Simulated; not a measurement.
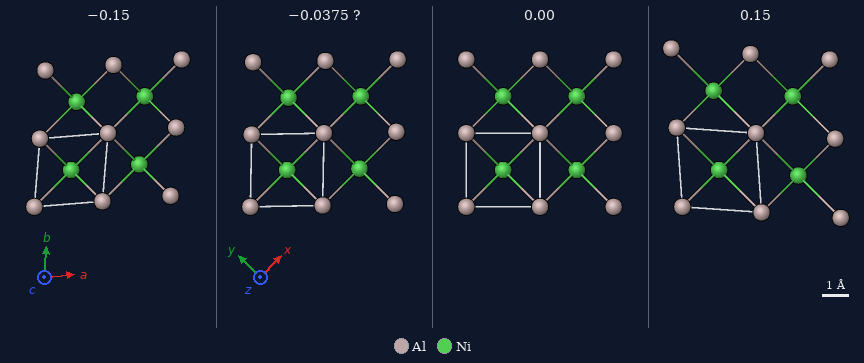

Crystalline AlNi (P4/mmm): the cell is strained along y alone, with the atoms kept at their fractional coordinates. x, y and z are the Cartesian axes of the input. The picture is a ball-and-stick view of the cell of the calculation, repeated 2 × 2 × 2 with one cell outlined, seen along the c axis.

All numbers below come from DFT PBEsol, scalar-relativistic, plane waves, PAW. Set-up: plane-wave cutoff 420 eV; k-point mesh 20 × 20 × 20; occupations gaussian; smearing width 0.15 eV; no spin polarisation. Energies (free energies at the smearing named) are counted from the relaxed crystal.

```tsv
strain	energy change (meV/atom)
−0.1500	352
−0.1125	185
−0.0750	76
−0.0375	?
0.0000	0
0.0375	14
0.0750	54
0.1125	111
0.1312	144
0.1500	180
```

Fill in the missing row.

Answer. A straight line between the two neighbours gives 38 meV/atom. A cubic through the four nearest rows (−0.1125, −0.0750, 0.0000, 0.0375) gives, with Lagrange weights, (−0.1667)(185) + (0.6667)(76) + (0.6667)(0) + (−0.1667)(14) = 17 meV/atom. The calculation gives 18 meV/atom, so the cubic is 1 meV/atom too low and the straight line 20 meV/atom too high, as the curve bends upwards here.

The whole profile:

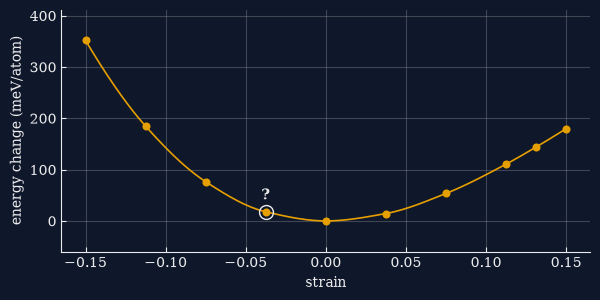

Cost: 10 of the runs behind this (PBEsol single point; inputs of 2 atoms) took 9.4 to 15 s of wall time each (median 10 s), on one thread of Intel Xeon 6975P-C (Granite Rapids). Launch command: `dft run input.yaml --threads 1 --pin off --max-ram 2560MiB --backend cpu --events-out ev --progress --plain --runs-dir out`. The hosts were shared with other jobs. The program was a development build.
